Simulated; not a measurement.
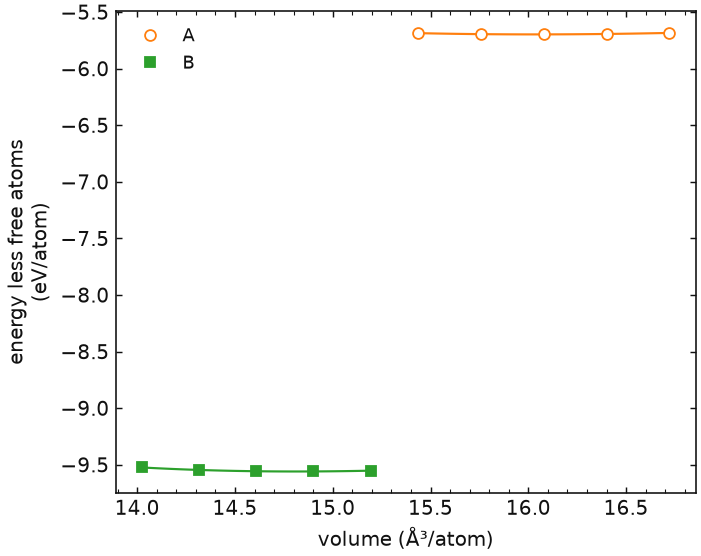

The figure compares two calculations of the energy less free atoms against volume, each curve from its own zero. The first is for TiOs, space group Pm-3m (No. 221).

The cell holds 2 atoms.

Method: periodic Kohn-Sham DFT of a crystal at fixed atoms, scaled to the stated factor times the given cell; pressure positive in compression, energy less spherical unpolarised free atoms. Level: PBE.

| setting | value |
| --- | --- |
| method | all-electron LAPW |
| relativity | scalar |
| k mesh | 13×13×13 |
| occupations | Fermi–Dirac |
| smearing width | 0.03 eV |
| basis error target | 0.5 (meV/atom) |
| nucleus | Gaussian |

In the second, Os is replaced by Pd on all its sites, which gives TiPd in the same structure. The second calculation uses smearing width 0.08 eV.

### Which of A and B is the second calculation, and what did the change do?

A. The equilibrium volume rises from 14.81 to 16.03 Å³/atom (+8.2 %) and the bulk modulus falls from 246 to 152 GPa (−38 %).

For TiOs, limits of the calculation: no spin-orbit coupling on heavy atoms.

V0 and the bulk modulus come from third-order Birch–Murnaghan fits.

Cost: 10 timed runs behind this (inputs of 2 atoms) needed 24 to 47 s of wall time each (median 29 s), on one thread of Arm Neoverse V2 or Intel Xeon Platinum 8488C (Sapphire Rapids). Launch command: `dft run input.yaml --threads 1 --pin off --max-ram 2048MiB --backend cpu --events-out ev --progress --plain --runs-dir out`. The hosts were shared, and the program was a development build.
